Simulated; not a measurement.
System: N, space group P4_2/mnm (No. 136), 4 atoms in the cell, relaxed with r2SCAN+rVV10; a = 3.961 Å, c = 5.133 Å (tetragonal axes). Starting point: r2SCAN, built-in PAW set, no spin polarisation, no spin-orbit coupling, 4×4×4 k mesh, 500 eV cutoff, fixed occupations. Many-body step: G0W0 with empty bands 130, screening cutoff 80 eV and frequency treatment contour deformation.

In r2SCAN the smallest gap over these k points is 7.49 eV, with direct gaps of 7.73 eV at Γ, 8.45 eV at Z and 8.53 eV at A.

What does G0W0 give?

Answer. Over the k points that were corrected, the smallest gap goes from 7.49 eV in r2SCAN (A to Γ) to 13.26 eV in G0W0 (A to Γ), a change of +5.77 eV (+77 %). Counted from the valence top, the lowest empty level moves by +5.77 eV at Γ, +5.97 eV at Z and +6.08 eV at A; over the 18 points that were corrected the shifts run from +5.77 to +6.18 eV: a spread of 0.41 eV on a mean of 6.01 eV, so one scissor shift describes this level well. The top filled level also moves against the valence top, by −0.10 eV at Z. The quasiparticle weight (renormalisation factor) lies between 0.84 and 0.88 for the top filled and first empty levels.

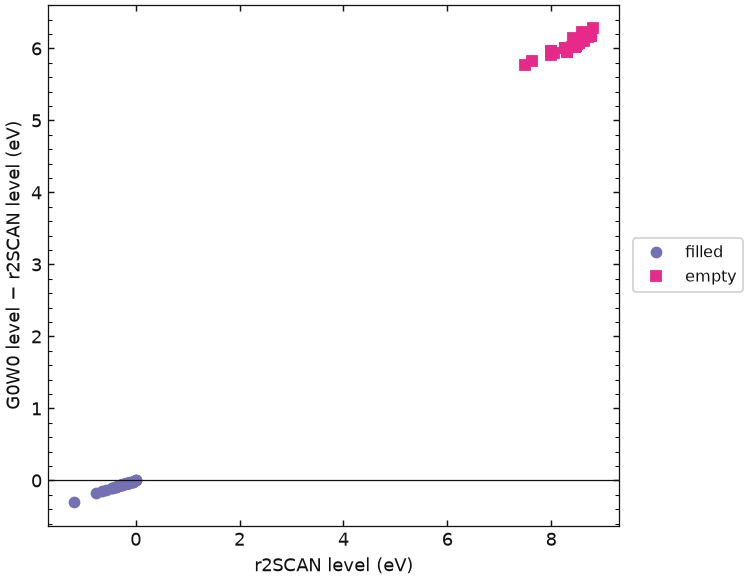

Change of each level from r2SCAN to G0W0 against its r2SCAN energy, both sets counted from their own valence top.

| k point | r2SCAN direct gap (eV) | G0W0 direct gap (eV) |
| --- | --- | --- |
| Γ | 7.73 | 13.56 |
| Z | 8.45 | 14.52 |
| A | 8.53 | 14.60 |

The PAW data sets were made with another functional. The cell comes from a database of computed structures, and whether it is the stable form of this composition wasn't checked. Bands, cutoffs and mesh are finite, so these values aren't at the basis limit.

Run time: the run behind this (4 atoms in its input) needed 34 s of wall time on 2 threads of Arm Neoverse V1, with a peak memory of 0.51 GiB. Launch command: `dft run input.yaml --threads 2 --pin off --max-ram 3686MiB --backend cpu --events-out ev --progress --plain --runs-dir out`. The host was shared, and the program was a development build.
